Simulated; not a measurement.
Geometry relaxation, with input and output: Ta2Si (part 2 of 2)

Continued. System: Ta2Si (6 atoms in the cell). Method: DFT PBEsol, scalar-relativistic, plane waves, PAW, no spin polarisation; cutoff 420 eV, 10×10×10 k-mesh, Fermi–Dirac smearing of 0.15 eV. The structure derives from a Materials Project entry. It belongs to a series of runs on one base structure; here: cell and atoms relaxed tightly for response.

Geometry of the input (Å; fractional positions):
```
-3.0684  3.0684  2.5199
3.0684  -3.0684  2.5199
3.0684  3.0684  -2.5199
Ta 0.6631  0.8369  0.5000
Ta 0.8369  0.3369  0.1739
Ta 0.3369  0.1631  0.5000
Ta 0.1631  0.6631  0.8261
Si 0.2500  0.2500  0.0000
Si 0.7500  0.7500  0.0000
```

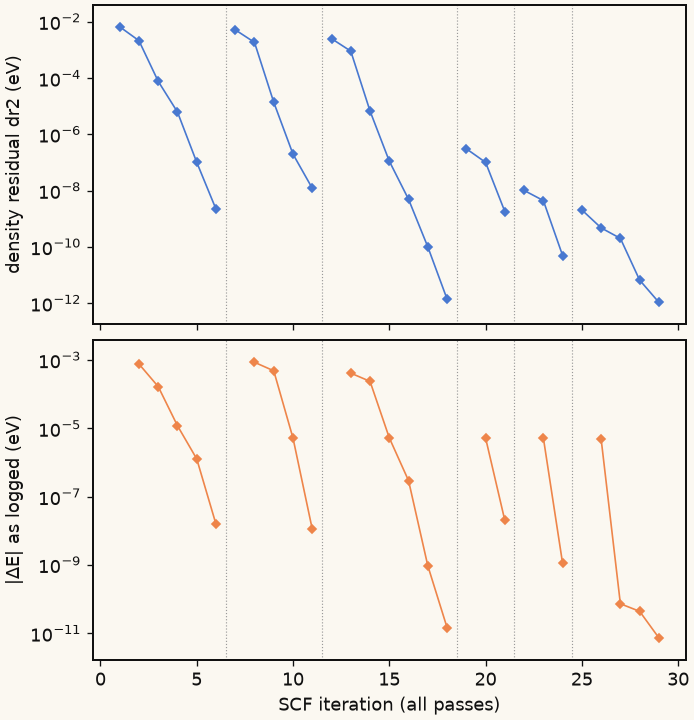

Figure 1. Convergence of the self-consistent field: density residual dr2 and size of the energy change against the SCF iteration. The dotted lines part the SCF passes of the relaxation: geometry steps, rejected trials and re-solves on a re-selected basis. The 6 passes take 3 to 7 iterations each, 29 in all.

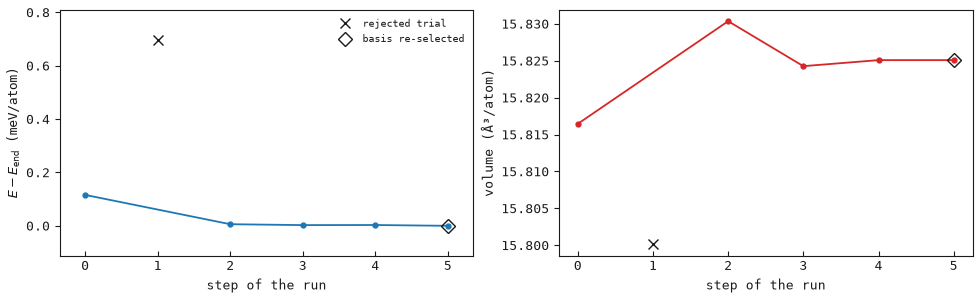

Figure 2. Progress of the relaxation, step by step (the first geometry is step 0 here and step 1 in the log). Over 4 geometry steps the energy falls by 0.1 meV per atom. Largest force component: 0.056 eV/Å at the start, under 0.0001 eV/Å at the end. The pressure goes from 0.18 to 0.00 GPa. The line search rejected the trial step at point 1 (counted from 0) and went back. The largest moves relative to the cell, 0.004 Å, are those of Ta1, Ta2, Ta3 and Ta4. Si stays in place. The volume changes by +0.1 %, with a = b 6.137 → 6.138 Å (0.0 %), c stays at 5.040 Å. Among the contacts that change: Ta1–Ta3 2.830 → 2.823 Å. The space group stays I4/mcm (No. 140). A last SCF at the same geometry on a re-selected plane-wave basis shifts the energy by next to nothing (0.0 meV per atom). (Atoms are counted from 1 in the order of the input.)

```
basis re-selected at this cell: Δ(F+E_penalty+E_count) = -1.785e-5 eV, ΔP = +0.000 GPa vs the last step (what re-selecting the basis moved, of the pressure what is left beyond the Pulay correction that the steps carried, after the strain that the cell walked since its last selection, with what the two solves' SCF thresholds leave and, on support functions, any second-order correction that the steps lacked; it is no measure of the basis error at this ecutwfc). This SCF's stress stands 9.57e-4 GPa from its target on what of the cell is left free (relax.cell.stress_tol is 1.00e-2 GPa) and its largest allowed force component is 1.75e-5 eV/Å (relax.f_tol is 1.00e-3 eV/Å): within both
SCF converged after 5 iterations
Free energy (F): -40472.747531 eV
Harris-Foulkes:  -40472.747531 eV  (|F-HF|=0.00e0)
Internal energy: -40472.485810 eV  (E = F + TS)
E sigma→0 (E₀):  -40472.616671 eV
Entropy (-TS):   -0.261721 eV (-43.620 meV/atom)
Fermi energy:    17.677187 eV
--- Per-component energies (eV) ---
  E_band       = -408.539492
  E_kinetic    = 1555.952422
  E_local      = -2468.812628  (includes V_loc(G=0)·N_el)
  E_nonlocal   = 119.978289
  E_hartree    = 884.152865
  E_xc         = -983.643159
  E_vxc        = -917.087971  (∫ρ·V_xc dr)
  E_paw        = -34088.734169  (= ΣΔE_a)
  E_vpaw       = -466.875828  (= ΣTr[D̂ρ^β])
  E_aug_tail   = 0.000543  (compensation charges beyond the density's cutoff)
  E_ewald      = -5492.297680
  E_core_change = 0.917707  (= ΣΔE_core)
  E_smearing   = -0.261721  (= −TS)
  E_closure    = 0.000000  (closes the sum)
  Σ components = -40472.747531   (vs F -40472.747531, Δ=0.00e0)
--- Forces (eV/Å), atoms counted from 1 ---
  atom   1  Ta     0.00001746    -0.00001746    -0.00000000
  atom   2  Ta     0.00001746     0.00001746     0.00000000
  atom   3  Ta    -0.00001746     0.00001746    -0.00000000
  atom   4  Ta    -0.00001746    -0.00001746     0.00000000
  atom   5  Si    -0.00000000    -0.00000000     0.00000000
  atom   6  Si    -0.00000000    -0.00000000     0.00000000
  max |Σ_I F_I| component: 5.55e-17 eV/Å
--- Stress (GPa, compression-positive) ---
        0.000049       0.000000       0.000000
        0.000000       0.000049       0.000000
        0.000000       0.000000       0.000957
  P = ⅓ Tr σ = 0.0004 GPa (0.004 kbar)
--- Band table (eV; the first three rows and the last of 102) ---
  k-point 0: bands = ["-50.0170", "-49.9759", "-49.9313", "-49.9313", "-16.7532", "-16.7401", "-16.7401", "-16.6827", "-16.6827", "-16.6664", "-16.6382", "-16.5243", "-16.4157", "-16.1519", "-16.1158", "-16.1158", "5.5986", "10.1984", "12.7101", "12.9016", "13.3920", "13.3920", "15.1247", "15.1247", "15.1482", "15.1482", "15.1675", "15.6652", "17.8991", "17.9346", "18.5899", "19.0249", "19.0249", "19.2860", "19.2860", "19.4269", "21.3752"]
  k-point 1: bands = ["-50.0155", "-49.9758", "-49.9329", "-49.9313", "-16.7746", "-16.7406", "-16.7248", "-16.6949", "-16.6829", "-16.6472", "-16.6304", "-16.5307", "-16.4001", "-16.1549", "-16.1308", "-16.1164", "5.6842", "10.2544", "12.4464", "12.4875", "13.6275", "13.8034", "14.9181", "15.0324", "15.1078", "15.1439", "15.2531", "15.6897", "17.7008", "17.9416", "18.5030", "18.6675", "18.8807", "19.3856", "19.7555", "19.7925", "21.6524"]
  k-point 2: bands = ["-50.0114", "-49.9754", "-49.9374", "-49.9313", "-16.7877", "-16.7383", "-16.7225", "-16.7163", "-16.6836", "-16.6145", "-16.6081", "-16.5466", "-16.3624", "-16.1701", "-16.1641", "-16.1182", "5.9257", "10.4118", "11.8072", "12.1455", "13.9661", "13.9818", "14.7722", "14.9841", "15.1134", "15.1549", "15.3985", "15.4662", "17.5275", "18.0474", "18.2480", "18.3183", "18.5074", "19.7752", "20.2439", "20.5792", "21.9367"]
  k-point 101: bands = ["-49.9673", "-49.9673", "-49.9619", "-49.9592", "-16.9100", "-16.8547", "-16.7464", "-16.6465", "-16.6465", "-16.5528", "-16.4805", "-16.4373", "-16.2528", "-16.2528", "-16.2333", "-16.2333", "7.6997", "10.4649", "11.3389", "11.3389", "11.9326", "14.0320", "14.0320", "14.3865", "15.4140", "16.1946", "16.6113", "16.6318", "16.6920", "16.6920", "17.4789", "17.8911", "18.3858", "18.3858", "20.4059", "21.1913", "21.1913"]
--- Relaxed structure (5 steps of the walk, 4 accepted, 1 SCFs on fresh bases) ---
  F+E_penalty+E_count = -40472.74753122 eV   max|allowed force component| = 1.746e-5 eV/Å   (the final SCF, on the basis selected at the relaxed cell)
  cell:  # Å, volume = 94.9505 Å³
    - [-3.0690160355579406, 3.0690160355579406, 2.520224167329543]
    - [3.0690160355579406, -3.0690160355579406, 2.520224167329543]
    - [3.0690160355579406, 3.0690160355579406, -2.520224167329543]
  atoms:
    - { symbol: Ta, position: [0.662577621651968, 0.8374223783480316, 0.4999999999999999] }
    - { symbol: Ta, position: [0.8374223783480317, 0.3374223783480318, 0.17484475669606356] }
    - { symbol: Ta, position: [0.33742237834803174, 0.16257762165196818, 0.4999999999999999] }
    - { symbol: Ta, position: [0.16257762165196818, 0.6625776216519681, 0.8251552433039363] }
    - { symbol: Si, position: [0.24999999999999997, 0.24999999999999997, -1.3541694921472752e-35] }
    - { symbol: Si, position: [0.7499999999999999, 0.7499999999999999, -2.1064858766735392e-35] }
```

## Trajectory as extended XYZ (Å, eV, eV/Å), 6 frames, from step=1 to step=6
```
6
Lattice="-3.0684 3.0684 2.5199 3.0684 -3.0684 2.5199 3.0684 3.0684 -2.5199" Properties=species:S:1:pos:R:3:forces:R:3 step=1 energy=-40472.74684 pressure_GPa=0.18
Ta    2.0677    1.0007    2.5199    0.0556  -0.0556   0.0000
Ta   -1.0007    2.0677    2.5199    0.0556   0.0556   0.0000
Ta    1.0007    2.0677    0.0000   -0.0556   0.0556   0.0000
Ta    4.0691    1.0007    0.0000   -0.0556  -0.0556   0.0000
Si    0.0000    0.0000    1.2599    0.0000   0.0000   0.0000
Si    0.0000    0.0000    3.7798    0.0000   0.0000   0.0000
6
Lattice="-3.0673 3.0673 2.5191 3.0673 -3.0673 2.5191 3.0673 3.0673 -2.5191" Properties=species:S:1:pos:R:3:forces:R:3 step=2 energy=-40472.74335 pressure_GPa=0.26 accepted=F
Ta    2.0775    0.9898    2.5191   -0.1364   0.1364   0.0000
Ta   -0.9898    2.0775    2.5191   -0.1364  -0.1364   0.0000
Ta    0.9898    2.0775    0.0000    0.1364  -0.1364   0.0000
Ta    4.0571    0.9898    0.0000    0.1364   0.1364   0.0000
Si    0.0000    0.0000    1.2596    0.0000   0.0000   0.0000
Si    0.0000    0.0000    3.7787    0.0000   0.0000   0.0000
6
Lattice="-3.0694 3.0694 2.5204 3.0694 -3.0694 2.5204 3.0694 3.0694 -2.5204" Properties=species:S:1:pos:R:3:forces:R:3 step=3 energy=-40472.74750 pressure_GPa=-0.08
Ta    2.0714    0.9980    2.5204   -0.0006   0.0006   0.0000
Ta   -0.9980    2.0714    2.5204   -0.0006  -0.0006   0.0000
Ta    0.9980    2.0714    0.0000    0.0006  -0.0006   0.0000
Ta    4.0674    0.9980    0.0000    0.0006   0.0006   0.0000
Si    0.0000    0.0000    1.2602    0.0000   0.0000   0.0000
Si    0.0000    0.0000    3.7806    0.0000   0.0000   0.0000
6
Lattice="-3.0690 3.0690 2.5202 3.0690 -3.0690 2.5202 3.0690 3.0690 -2.5202" Properties=species:S:1:pos:R:3:forces:R:3 step=4 energy=-40472.74752 pressure_GPa=0.01
Ta    2.0711    0.9979    2.5202   -0.0003   0.0003   0.0000
Ta   -0.9979    2.0711    2.5202   -0.0003  -0.0003   0.0000
Ta    0.9979    2.0711    0.0000    0.0003  -0.0003   0.0000
Ta    4.0668    0.9979    0.0000    0.0003   0.0003   0.0000
Si    0.0000    0.0000    1.2601    0.0000   0.0000   0.0000
Si    0.0000    0.0000    3.7802    0.0000   0.0000   0.0000
6
Lattice="-3.0690 3.0690 2.5202 3.0690 -3.0690 2.5202 3.0690 3.0690 -2.5202" Properties=species:S:1:pos:R:3:forces:R:3 step=5 energy=-40472.74751 pressure_GPa=0.00
Ta    2.0711    0.9979    2.5202    0.0000   0.0000   0.0000
Ta   -0.9979    2.0711    2.5202    0.0000   0.0000   0.0000
Ta    0.9979    2.0711    0.0000    0.0000   0.0000   0.0000
Ta    4.0669    0.9979    0.0000    0.0000   0.0000   0.0000
Si    0.0000    0.0000    1.2601    0.0000   0.0000   0.0000
Si    0.0000    0.0000    3.7803    0.0000   0.0000   0.0000
6
Lattice="-3.0690 3.0690 2.5202 3.0690 -3.0690 2.5202 3.0690 3.0690 -2.5202" Properties=species:S:1:pos:R:3:forces:R:3 step=6 energy=-40472.74753 pressure_GPa=0.00
Ta    2.0711    0.9979    2.5202    0.0000   0.0000   0.0000
Ta   -0.9979    2.0711    2.5202    0.0000   0.0000   0.0000
Ta    0.9979    2.0711    0.0000    0.0000   0.0000   0.0000
Ta    4.0669    0.9979    0.0000    0.0000   0.0000   0.0000
Si    0.0000    0.0000    1.2601    0.0000   0.0000   0.0000
Si    0.0000    0.0000    3.7803    0.0000   0.0000   0.0000
```

A run of the PBEsol cell relaxation behind this (6 atoms in its input) needed 51 s of wall time on 2 threads of Arm Neoverse V2, with a peak memory of 0.56 GiB. Command: `dft run input.yaml --threads 2 --pin off --max-ram 6144MiB --backend cpu --events-out ev --progress --plain --runs-dir out`. The host was shared with other jobs. The program was a development build.
